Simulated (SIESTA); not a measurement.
**Energy of CdSe along an even scaling of the cell**

System: CdSe (P6₃mc, 4 atoms in the cell).
Method: Kohn-Sham DFT of a periodic cell, PBEsol, PseudoDojo 0.4 standard, converted to PSML, no spin polarisation (SIESTA 5.4.2).

The 7 runs differ only in the geometry, by an even scaling of the cell at fixed fractional positions. The structure derives from an entry of the Crystallography Open Database.

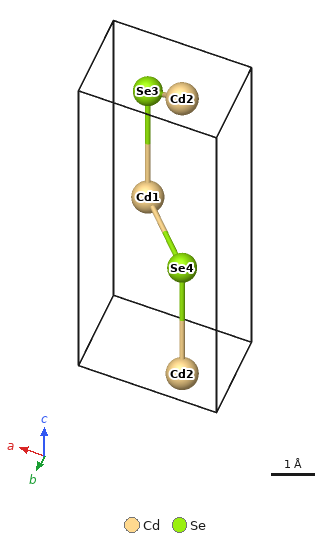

Figure 1. The structure of run 4 (ball-and-stick view of the cell of the calculation, seen at an oblique angle; atoms are numbered from 1 in the order of the input). An atom can appear more than once, as a periodic image.

### Input of run 4
```
SystemName                      Cadmoselite
SystemLabel                     CdSe
NumberOfSpecies                 2
NumberOfAtoms                   4
%block ChemicalSpeciesLabel
  1  48 Cd
  2  34 Se
%endblock ChemicalSpeciesLabel

LatticeConstant                 1.0 Ang
%block LatticeVectors
     4.3000000000     0.0000000000     0.0000000000
    -2.1500000000     3.7239092363     0.0000000000
     0.0000000000     0.0000000000     7.0200000000
%endblock LatticeVectors
AtomicCoordinatesFormat         Fractional
%block AtomicCoordinatesAndAtomicSpecies
     0.6666666667     0.3333333333     0.5000000000  1  Cd
     0.3333333333     0.6666666667     0.0000000000  1  Cd
     0.6666666667     0.3333333333     0.8850000000  2  Se
     0.3333333333     0.6666666667     0.3850000000  2  Se
%endblock AtomicCoordinatesAndAtomicSpecies

%block kgrid.MonkhorstPack
    7   0   0  0.0
    0   7   0  0.0
    0   0   4  0.0
%endblock kgrid.MonkhorstPack
XC.Functional                   GGA
XC.Authors                      PBEsol
PAO.BasisSize                   DZP
PAO.EnergyShift                 0.003 Ry
Mesh.Cutoff                     800 Ry
OccupationFunction              FD
ElectronicTemperature           0.05 eV
MaxSCFIterations                120
SCF.MustConverge                false
SCF.Mixer.Method                Pulay
SCF.Mixer.Weight                0.25
SCF.Mixer.History               8
SCF.DM.Tolerance                5.0e-05
SCF.H.Tolerance                 1.0e-03 eV
WriteForces                     true
Charge.Mulliken                 end
Charge.Hirshfeld                end
Charge.Voronoi                  end
SaveRho                         true
SaveElectrostaticPotential      true
%block PAO.Basis
  Cd 5
  n=4 0 2
    2.625 0.000
  n=5 0 2
    7.504 0.000
  n=4 1 2
    2.973 0.000
  n=5 1 1
    7.504
  n=4 2 2
    4.584 0.000
  Se 4
  n=4 0 2
    5.129 0.000
  n=4 1 2
    6.708 0.000
  n=3 2 2
    2.662 0.000
  n=4 2 1
    6.708
%endblock PAO.Basis
```

Command:
```bash
siesta CdSe.fdf > CdSe.out 2>&1
```

Run 3 has the same physical settings and fractional positions; its lattice vectors (Å) are:
```
   4.271140    0.000000    0.000000
  -2.135570    3.698916    0.000000
   0.000000    0.000000    6.972884
```

### Results, with one run withheld

| run | volume per atom (Å³) | free energy per atom, from the lowest run given (meV) | pressure (GPa) | gap on the mesh (eV) |
| --- | --- | --- | --- | --- |
| 1 | 26.416 | 23.82 | 4.38 | 0.99 |
| 2 | 26.978 | 11.13 | 2.87 | 0.93 |
| 3 | 27.540 | ? | ? | ? |
| 4 | 28.102 | 0.00 | 0.41 | 0.81 |
| 5 | 28.665 | 0.53 | −0.65 | 0.75 |
| 6 | 29.227 | 4.80 | −1.56 | 0.69 |
| 7 | 29.789 | 11.82 | −2.40 | 0.63 |

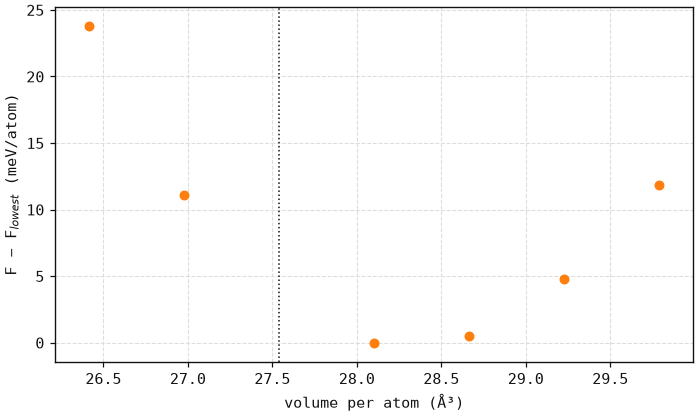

Figure 2. Free energy per atom of the runs given; the dotted line marks run 3.

Estimate the energy of run 3 from the others.

A cubic polynomial in V^(−2/3) (the Birch–Murnaghan form), fitted to the 6 runs given, misses them by at most 0.11 meV per atom. With x = V^(−2/3) − 0.10805 Å⁻², it reads F = −0.094632 + 639.1 x + 9.2984e+05 x² + 4.4036e+06 x³ (meV per atom). At run 3 it gives 3.34 meV per atom, and the run itself gives 3.42. The slope of the fit gives a pressure −dF/dV of 1.55 GPa there, and the run prints 1.56 GPa. The fit has its minimum at 28.291 Å³ per atom, where V d²F/dV² gives 54 GPa. Cell shape and fractional positions are held, so this is the stiffness under even scaling; the relaxed bulk modulus wasn't computed. The gap on the mesh goes, without turning, from 0.99 eV in run 1 to 0.63 eV in run 7; run 3 has 0.87 eV. These are gaps of this functional on this mesh, which can miss the band edges; they aren't the measured gap.

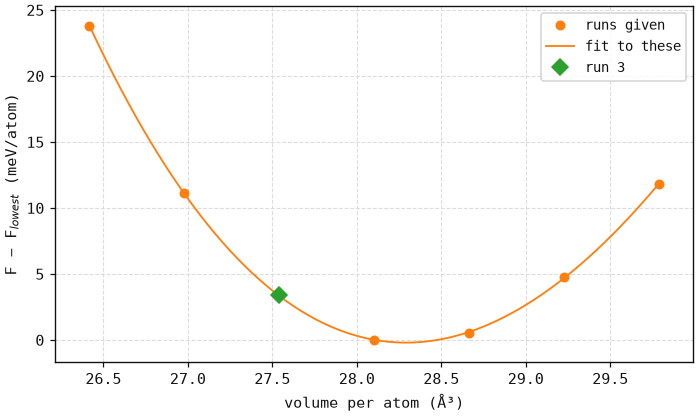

Figure 3. The fit and the withheld run.

### Some lines of the output (run 3)
```
[...]
outcell: Cell volume (Ang**3)        :    110.1617
stepf: Fermi-Dirac step function
siesta: Etot    =    -16123.685229
siesta: FreeEng =    -16123.685229
        iscf     Eharris(eV)        E_KS(eV)     FreeEng(eV)     dDmax    Ef(eV) dHmax(eV)
siesta: E_KS(eV) =           -16126.5870
siesta: E_KS - E_eggbox =    -16126.5870
siesta: Etot    =    -16126.587048
siesta: FreeEng =    -16126.587052
siesta:         Fermi =      -4.335549
siesta: Cell volume =        110.161726 Ang**3
    Orbital volume contribution        =           3.150082 eV
```

Notes: Points of doubt noted for this run: mulliken charges of long orbitals. With a small basis of atomic orbitals these values can differ much from converged plane-wave results.

Run times: 7 timed runs behind this (PBEsol single point; inputs of 4 atoms) took 60 to 78 s of wall time each (median 70 s), on one thread of Intel Xeon Platinum 8488C (Sapphire Rapids). The hosts were shared with other jobs, which can slow a run.
